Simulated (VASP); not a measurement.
# Electronic-structure run of MoS$_{2}$ (part 2 of 2)

Continued. System: MoS$_{2}$ (slab, 9 atoms in the cell). Method: Kohn-Sham DFT of a periodic cell, PBE with D3(BJ), VASP PAW PBE potentials, recommended, no spin polarisation (VASP 6.6.1); cutoff 520 eV, 12×12×1 k-mesh, Gaussian smearing of 0.03 eV. The structure derives from an entry of the Crystallography Open Database.

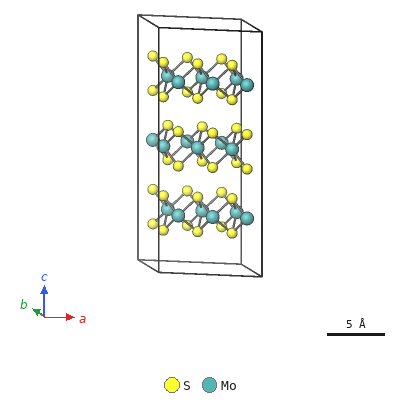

**Figure 1.** The structure (ball-and-stick view of the 3 × 2 repeat of the cell, with the vacuum cut short, seen slightly off an axis).

**Parts of OUTCAR, continued**
```
 k-point     3 :       0.1667    0.0000    0.0000
  band No.  band energies     occupation
      1     -59.6031      2.00000
      2     -59.6007      2.00000
      3     -59.6007      2.00000
      4     -33.7561      2.00000
      5     -33.7534      2.00000
      6     -33.7534      2.00000
      7     -33.6422      2.00000
      8     -33.6379      2.00000
      9     -33.6379      2.00000
     10     -33.5608      2.00000
     11     -33.5567      2.00000
     12     -33.5567      2.00000
     13     -12.7121      2.00000
     14     -12.5887      2.00000
     15     -12.4725      2.00000
     16     -11.6780      2.00000
     17     -11.4901      2.00000
     18     -11.3442      2.00000
     19      -4.5438      2.00000
     20      -4.1613      2.00000
     21      -3.7364      2.00000
     22      -2.2028      2.00000
     23      -2.1956      2.00000
     24      -2.1294      2.00000
     25      -2.0976      2.00000
     26      -1.7100      2.00000
     27      -1.4601      2.00000
     28      -0.9755      2.00000
     29      -0.9490      2.00000
     30      -0.9356      2.00000
     31      -0.8410      2.00000
     32      -0.8044      2.00000
     33      -0.7884      2.00000
     34      -0.1338      2.00000
     35       0.0657      2.00000
     36       0.4382      2.00000
     37       0.7516      2.00000
     38       1.0054      2.00000
     39       1.0780      2.00000
     40       3.4376      0.00000
     41       3.5749      0.00000
     42       3.7538      0.00000
     43       3.7825      0.00000
     44       3.8244      0.00000
     45       3.8829      0.00000
     46       3.9770      0.00000
     47       4.0445      0.00000
     48       4.1036      0.00000
     49       4.5974      0.00000

 k-point     4 :       0.2500   -0.0000    0.0000
  band No.  band energies     occupation
      1     -59.5924      2.00000
      2     -59.5900      2.00000
      3     -59.5900      2.00000
      4     -33.7459      2.00000
      5     -33.7415      2.00000
      6     -33.7415      2.00000
      7     -33.7352      2.00000
      8     -33.7326      2.00000
      9     -33.7326      2.00000
     10     -33.5847      2.00000
     11     -33.5805      2.00000
     12     -33.5805      2.00000
     13     -12.2534      2.00000
     14     -12.1387      2.00000
     15     -12.0279      2.00000
     16     -11.4605      2.00000
     17     -11.3003      2.00000
     18     -11.1823      2.00000
     19      -4.2452      2.00000
     20      -3.9395      2.00000
     21      -3.6149      2.00000
     22      -2.8095      2.00000
     23      -2.7887      2.00000
     24      -2.5623      2.00000
     25      -2.5496      2.00000
     26      -2.2730      2.00000
     27      -2.1871      2.00000
     28      -1.2968      2.00000
     29      -1.2548      2.00000
     30      -1.2310      2.00000
     31      -0.5528      2.00000
     32      -0.5109      2.00000
     33      -0.4917      2.00000
     34      -0.3927      2.00000
     35      -0.1845      2.00000
     36       0.1088      2.00000
     37       0.3915      2.00000
     38       0.4714      2.00000
     39       0.4889      2.00000
     40       3.1805      0.00000
     41       3.4267      0.00000
     42       3.5237      0.00000
     43       3.6198      0.00000
     44       3.7084      0.00000
     45       3.7474      0.00000
     46       4.0764      0.00000
     47       4.3605      0.00000
     48       4.5835      0.00000
     49       4.9751      0.00000

 k-point     5 :       0.3333    0.0000    0.0000
  band No.  band energies     occupation
      1     -59.5816      2.00000
      2     -59.5792      2.00000
      3     -59.5792      2.00000
      4     -33.8480      2.00000
      5     -33.8434      2.00000
      6     -33.8434      2.00000
      7     -33.7142      2.00000
      8     -33.7116      2.00000
      9     -33.7116      2.00000
     10     -33.6084      2.00000
     11     -33.6042      2.00000
     12     -33.6042      2.00000
     13     -11.7286      2.00000
     14     -11.6314      2.00000
     15     -11.5332      2.00000
     16     -11.2139      2.00000
     17     -11.0919      2.00000
     18     -11.0102      2.00000
     19      -4.3259      2.00000
     20      -4.1436      2.00000
     21      -3.9782      2.00000
     22      -3.3322      2.00000
     23      -3.2317      2.00000
     24      -2.9952      2.00000
     25      -2.8716      2.00000
     26      -2.6159      2.00000
     27      -2.4384      2.00000
     28      -1.6734      2.00000
     29      -1.6286      2.00000
     30      -1.6029      2.00000
     31      -0.6967      2.00000
     32      -0.5222      2.00000
     33      -0.2945      2.00000
     34      -0.1508      2.00000
     35      -0.0855      2.00000
     36      -0.0448      2.00000
     37       0.1024      2.00000
     38       0.2317      2.00000
     39       0.3051      2.00000
     40       3.3627      0.00000
     41       3.4256      0.00000
     42       3.4971      0.00000
     43       3.5618      0.00000
     44       3.5913      0.00000
     45       3.8811      0.00000
     46       4.4847      0.00000
     47       4.7958      0.00000
     48       5.1198      0.00000
     49       5.2333      0.00000

 [... the levels of 13 k-points are left out ...]

 k-point    19 :       0.3333    0.3333    0.0000
  band No.  band energies     occupation
      1     -59.5655      2.00000
      2     -59.5631      2.00000
      3     -59.5631      2.00000
      4     -33.8468      2.00000
      5     -33.8421      2.00000
      6     -33.8421      2.00000
      7     -33.8003      2.00000
      8     -33.7959      2.00000
      9     -33.7959      2.00000
     10     -33.6826      2.00000
     11     -33.6801      2.00000
     12     -33.6801      2.00000
     13     -10.7493      2.00000
     14     -10.7344      2.00000
     15     -10.7342      2.00000
     16     -10.7293      2.00000
     17     -10.6913      2.00000
     18     -10.6913      2.00000
     19      -4.3876      2.00000
     20      -4.3055      2.00000
     21      -4.2411      2.00000
     22      -3.5674      2.00000
     23      -3.5237      2.00000
     24      -3.4964      2.00000
     25      -3.0538      2.00000
     26      -2.9253      2.00000
     27      -2.8280      2.00000
     28      -2.5378      2.00000
     29      -2.4993      2.00000
     30      -2.3477      2.00000
     31      -1.8787      2.00000
     32      -1.7634      2.00000
     33      -1.6126      2.00000
     34      -1.0306      2.00000
     35      -0.9164      2.00000
     36      -0.8956      2.00000
     37       1.1285      2.00000
     38       1.2025      2.00000
     39       1.2695      2.00000
     40       2.9964      0.00000
     41       3.0064      0.00000
     42       3.0074      0.00000
     43       3.8020      0.00000
     44       4.2079      0.00000
     45       4.6332      0.00000
     46       4.7904      0.00000
     47       4.8084      0.00000
     48       4.8355      0.00000
     49       6.1824      0.00000

------------------------ aborting loop because EDIFF is reached ----------------------------------------

 Edisp (eV)   -3.56116

 E8    (eV) :    -1.4693

  FORCE on cell =-STRESS in cart. coord.  units (eV):
  Direction    XX          YY          ZZ          XY          YZ          ZX
  --------------------------------------------------------------------------------------
  -------------------------------------------------------------------------------------
  Total      -0.02456    -0.02456    -0.09389     0.00000     0.00000     0.00000
  in kB      -0.13683    -0.13683    -0.52315     0.00000     0.00000     0.00000
  external pressure =       -0.27 kB  Pullay stress =        0.00 kB

 VOLUME and BASIS-vectors are now :
 -----------------------------------------------------------------------------
  energy-cutoff  :      520.00
  volume of cell :      287.54
      direct lattice vectors                 reciprocal lattice vectors
     3.150359900  0.000000000  0.000000000     0.317424051  0.183264861  0.000000000
    -1.575179950  2.728291700  0.000000000     0.000000000  0.366529723  0.000000000
     0.000000000  0.000000000 33.454296000     0.000000000  0.000000000  0.029891527

 POSITION                                       TOTAL-FORCE (eV/Angst)
 -----------------------------------------------------------------------------------
     -0.00000      1.81886      9.09876         0.000000     -0.000000     -0.000701
     -0.00000      1.81886     12.23179        -0.000000      0.000000      0.004439
      1.57518      0.90943     15.16216        -0.000000      0.000000     -0.003485
      1.57518      0.90943     18.29213        -0.000000      0.000000      0.003485
     -0.00000      1.81886     21.22251        -0.000000      0.000000     -0.004439
     -0.00000      1.81886     24.35554         0.000000     -0.000000      0.000701
      1.57518      0.90943     10.66610         0.000000     -0.000000     -0.000740
     -0.00000      1.81886     16.72715        -0.000000      0.000000      0.000000
      1.57518      0.90943     22.78820        -0.000000     -0.000000      0.000740
 -----------------------------------------------------------------------------------
    total drift:                               -0.000013      0.000008      0.000000

  FREE ENERGIE OF THE ION-ELECTRON SYSTEM (eV)
  ---------------------------------------------------
  free  energy   TOTEN  =       -68.9566626976 eV

  energy  without entropy=      -68.9566626976  energy(sigma->0) =      -68.95666270

 vacuum level on the upper side and lower side of the slab         7.109         7.109
```

**CONTCAR**
```
MoS2
   1.00000000000000
     3.1503598999000002    0.0000000000000000    0.0000000000000000
    -1.5751799500000001    2.7282916999000002    0.0000000000000000
     0.0000000000000000    0.0000000000000000   33.4542959999999994
  S               Mo
     6     3
Direct
     0.3333333300000021    0.6666666699999979    0.2719756864358089
     0.3333333300000021    0.6666666699999979    0.3656268187180984
     0.6666666699999979    0.3333333300000021    0.4532201983573216
     0.6666666699999979    0.3333333300000021    0.5467798016426784
     0.3333333300000021    0.6666666699999979    0.6343731812819016
     0.3333333300000021    0.6666666699999979    0.7280243135641911
     0.6666666699999979    0.3333333300000021    0.3188259796683468
     0.3333333300000021    0.6666666699999979    0.5000000000000000
     0.6666666699999979    0.3333333300000021    0.6811740203316532

  0.00000000E+00  0.00000000E+00  0.00000000E+00
  0.00000000E+00  0.00000000E+00  0.00000000E+00
  0.00000000E+00  0.00000000E+00  0.00000000E+00
  0.00000000E+00  0.00000000E+00  0.00000000E+00
  0.00000000E+00  0.00000000E+00  0.00000000E+00
  0.00000000E+00  0.00000000E+00  0.00000000E+00
  0.00000000E+00  0.00000000E+00  0.00000000E+00
  0.00000000E+00  0.00000000E+00  0.00000000E+00
  0.00000000E+00  0.00000000E+00  0.00000000E+00
```

This output came from the following input.

**INCAR**
```
SYSTEM = MoS2
PREC = Accurate
ENCUT = 520
EDIFF = 1E-6
ISMEAR = 0
SIGMA = 0.03
LREAL = .FALSE.
LASPH = .TRUE.
NELM = 80
ALGO = Normal
ISIF = 2
LWAVE = .FALSE.
LCHARG = .FALSE.
LMAXMIX = 4
LDIPOL = .TRUE.
IDIPOL = 3
DIPOL = 0.5 0.5 0.500
GGA = PE
IVDW = 12
NBANDS = 49
LVHAR = .TRUE.
LVACPOTAV = .TRUE.
KPAR = 4
```

**KPOINTS**
```
regular mesh
0
G
  12 12 1
  0 0 0
```

**KPOINTS_OPT**
```
explicit points
67
Reciprocal
 0.0000000000  0.0000000000  0.0000000000 1
 0.0357142900  0.0000000000  0.0000000000 1
 0.0714285700  0.0000000000  0.0000000000 1
 0.1071428600  0.0000000000  0.0000000000 1
 0.1428571400  0.0000000000  0.0000000000 1
 0.1785714300  0.0000000000  0.0000000000 1
 0.2142857100  0.0000000000  0.0000000000 1
 0.2500000000  0.0000000000  0.0000000000 1
 0.2857142900  0.0000000000  0.0000000000 1
 0.3214285700  0.0000000000  0.0000000000 1
 0.3571428600  0.0000000000  0.0000000000 1
 0.3928571400  0.0000000000  0.0000000000 1
 0.4285714300  0.0000000000  0.0000000000 1
 0.4642857100  0.0000000000  0.0000000000 1
 0.5000000000  0.0000000000  0.0000000000 1
 0.4791666700  0.0416666700  0.0000000000 1
 0.4583333300  0.0833333300  0.0000000000 1
 0.4375000000  0.1250000000  0.0000000000 1
 0.4166666700  0.1666666700  0.0000000000 1
 0.3958333300  0.2083333300  0.0000000000 1
 0.3750000000  0.2500000000  0.0000000000 1
 0.3541666700  0.2916666700  0.0000000000 1
 0.3333333300  0.3333333300  0.0000000000 1
 0.3137254900  0.3137254900  0.0000000000 1
 0.2941176500  0.2941176500  0.0000000000 1
 0.2745098000  0.2745098000  0.0000000000 1
 0.2549019600  0.2549019600  0.0000000000 1
 0.2352941200  0.2352941200  0.0000000000 1
 0.2156862700  0.2156862700  0.0000000000 1
 0.1960784300  0.1960784300  0.0000000000 1
 0.1764705900  0.1764705900  0.0000000000 1
 0.1568627500  0.1568627500  0.0000000000 1
 0.1372549000  0.1372549000  0.0000000000 1
 0.1176470600  0.1176470600  0.0000000000 1
 0.0980392200  0.0980392200  0.0000000000 1
 0.0784313700  0.0784313700  0.0000000000 1
 0.0588235300  0.0588235300  0.0000000000 1
 0.0392156900  0.0392156900  0.0000000000 1
 0.0196078400  0.0196078400  0.0000000000 1
 0.0000000000  0.0000000000  0.0000000000 1
 0.0000000000  0.0000000000  0.0000000000 1
 0.0060523400 -0.0030261700  0.0000000000 1
-0.0060523400  0.0030261700  0.0000000000 1
 0.0176526700 -0.0088263400  0.0000000000 1
-0.0176526700  0.0088263400  0.0000000000 1
 0.0000000000  0.0052414800  0.0000000000 1
-0.0000000000 -0.0052414800  0.0000000000 1
 0.0000000000  0.0152876600  0.0000000000 1
-0.0000000000 -0.0152876600  0.0000000000 1
 0.5000000000  0.0000000000  0.0000000000 1
 0.5060523400 -0.0030261700  0.0000000000 1
 0.4939476600  0.0030261700  0.0000000000 1
 0.5176526700 -0.0088263400  0.0000000000 1
 0.4823473300  0.0088263400  0.0000000000 1
 0.5000000000  0.0052414800  0.0000000000 1
 0.5000000000 -0.0052414800  0.0000000000 1
 0.5000000000  0.0152876600  0.0000000000 1
 0.5000000000 -0.0152876600  0.0000000000 1
 0.3333333300  0.3333333300  0.0000000000 1
 0.3393856700  0.3303071600  0.0000000000 1
 0.3272809900  0.3363595000  0.0000000000 1
 0.3509860000  0.3245069900  0.0000000000 1
 0.3156806600  0.3421596700  0.0000000000 1
 0.3333333300  0.3385748100  0.0000000000 1
 0.3333333300  0.3280918500  0.0000000000 1
 0.3333333300  0.3486209900  0.0000000000 1
 0.3333333300  0.3180456700  0.0000000000 1
```

**POSCAR**
```
MoS2                                    
1.0
    3.1503598999      0.0000000000      0.0000000000
   -1.5751799500      2.7282916999      0.0000000000
    0.0000000000      0.0000000000     33.4542960000
  S               Mo            
     6     3
Direct
     0.3333333300000021    0.6666666699999979    0.2719756864358089
     0.3333333300000021    0.6666666699999979    0.3656268187180984
     0.6666666699999979    0.3333333300000021    0.4532201983573216
     0.6666666699999979    0.3333333300000021    0.5467798016426784
     0.3333333300000021    0.6666666699999979    0.6343731812819016
     0.3333333300000021    0.6666666699999979    0.7280243135641911
     0.6666666699999979    0.3333333300000021    0.3188259796683468
     0.3333333300000021    0.6666666699999979    0.5000000000000000
     0.6666666699999979    0.3333333300000021    0.6811740203316532
```

Launch command:
```bash
cat potpaw_PBE.64/S/POTCAR potpaw_PBE.64/Mo_sv/POTCAR > POTCAR
mpirun -np 4 vasp_std > vasp.out
```

**Key numbers**

- outcome: converged
- electrons treated: 78
- free energy: −68.9567 eV
- dispersion energy: −3.5612 eV
- Fermi energy of the self-consistent step: 2.054 eV
- gap on the k-point mesh: 1.03 eV
- gap on the band path: 1.02 eV
- largest force (length of the vector): 0.004 eV/Å
- hardware: 4 threads of Intel Xeon (Sapphire Rapids), 360 GiB of memory available, shared host
- wall time: 7.4 min (CPU time 29 min)
- peak memory: 0.53 GiB
